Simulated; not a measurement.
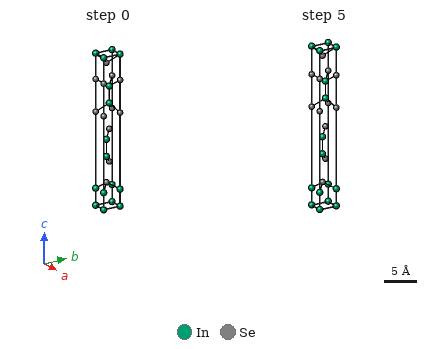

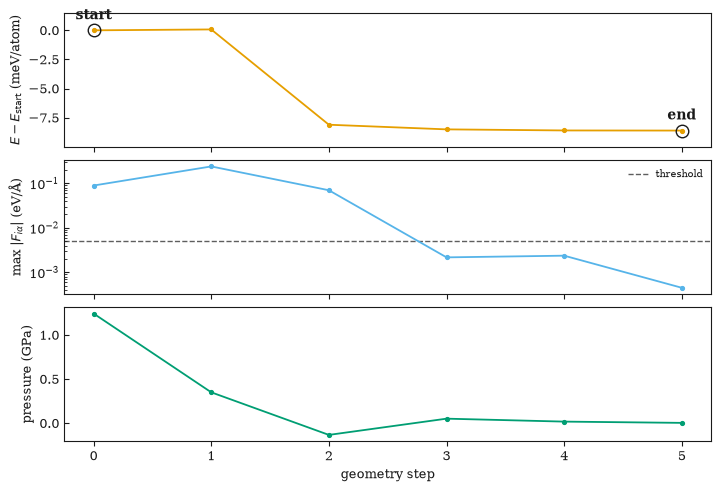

First and last geometry of a relaxation of crystalline InSe (set up in R3m), with the history of the run. The picture is a ball-and-stick view of the conventional cell (3 times the calculation's cell), seen slightly off an axis. Lengths and directions refer to the drawn axes.

All numbers below come from an electronic-structure code, DFT r2SCAN, scalar-relativistic, plane waves, PAW.

Input file:
```yaml
crystal:
  lattice:
    - [1.9999996503, 1.1547003365, 8.31667]
    - [-1.9999996503, 1.1547003365, 8.31667]
    - [0.0, -2.309400673, 8.31667]
  atoms:
    - { symbol: In, position: [0.0, 0.0, 0.0] }
    - { symbol: In, position: [0.1122, 0.1122, 0.1122] }
    - { symbol: Se, position: [0.6155, 0.6155, 0.6155] }
    - { symbol: Se, position: [0.83, 0.83, 0.83] }
basis:
  ecutwfc: 500
kpoints:
  mp_grid: { grid: [12, 12, 12] }
hamiltonian:
  xc: r2scan
scf:
  occupations: { method: gaussian, width: 0.02 }
output:
  forces: true
  stress: true
  eigenvalues: true
  write_density: true
  write_potential: true
  elf: true
  volumetric_format: npy
relax:
  adjacent_minimum: "off"
  f_tol: 0.005
  max_steps: 80
  cell: { stress_tol: 0.05 }
```

Launched with:
```bash
dft run input.yaml --threads 2 --pin off --max-ram 5120MiB --backend cpu --events-out ev --progress --plain --runs-dir out
```

**What do the curves and the structures tell?**

The run was cut off at its time limit before it had confirmed the relaxation, so the last structure need not be the relaxed one. The largest moves relative to the cell, 0.14 Å, are those of Se3 and Se4. Se3 goes along +c. By element the largest moves are Se 0.14 Å, In 0.06 Å. The drawn cell changes as follows: a = b 4.000 → 4.044 Å (+1.1 %), c 24.950 → 26.058 Å (+4.4 %); the volume changes by +6.7 %. Some distances before and after: In1–Se3 2.639 → 2.652 Å. The space group stays R3m (No. 160). After 5 geometry steps the energy has fallen by 8.6 meV per atom. The largest force component goes from 0.09 to 0.00045 eV/Å. The pressure goes from 1.24 to 0.00 GPa.
